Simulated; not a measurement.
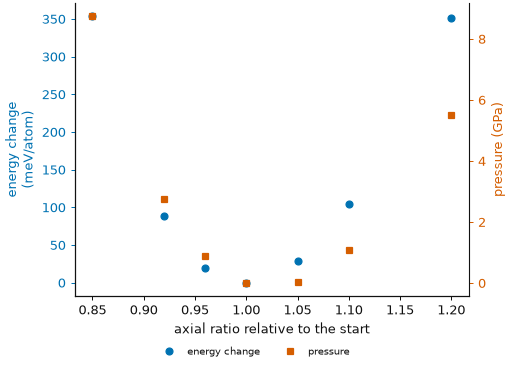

The plot gives the computed energy change and pressure against relative axial ratio for TaN, space group P-62m (No. 189).

Starting cell:
```xyz
6
Lattice="5.1996 0.0000 0.0000 -2.5998 4.5030 0.0000 0.0000 0.0000 2.9104" Properties=species:S:1:pos:R:3 pbc="T T T"
Ta    0.0000    3.0020    1.4552
Ta    2.5998    1.5010    1.4552
Ta    0.0000    0.0000    0.0000
N     2.0404    0.0000    0.0000
N     1.5796    2.7360    0.0000
N    -1.0202    1.7670    0.0000
```

How it was computed, with an electronic-structure code: deformation of a crystal at fixed volume, lengths along the axis scaled against those across it, fractional coordinates fixed, by plane-wave density functional theory with PAW datasets, free energies less that of the undisturbed cell, pressure positive in compression; scalar-relativistic. Level: r2SCAN, no spin polarisation.

wave cutoff 500 eV; k mesh 12×12×18; occupations Gaussian; smearing width 0.15 eV; k shift (0, 0, 0) (mesh steps); start relaxed; path axial; axis direction (0, 0, 1) (Cartesian unit vector).

Q: Where is the energy change lowest, and are there other minima?

A: The lowest computed point is at relative axial ratio 1.00 (0 meV/atom), and no other minimum shows.

Q: Read off the course of the pressure.

A: It goes from 8.740 GPa at relative axial ratio 0.85 to 5.500 GPa at 1.20, not monotonically, with a low of 0.011 GPa at 1.00.

Limits of the calculation: the atomic fractions, and in a volume scan the shape, are frozen while scaling, which makes layered, chain and framework solids too stiff.

Run times: 7 of the runs behind this (r2SCAN single point; inputs of 6 atoms) took 66 to 96 s of wall time each (median 70 s), on one thread of Arm Neoverse V2. Launch command: `dft run input.yaml --threads 1 --pin off --max-ram 2560MiB --backend cpu --events-out ev --progress --plain --runs-dir out`. The hosts were shared, and the program was a development build.
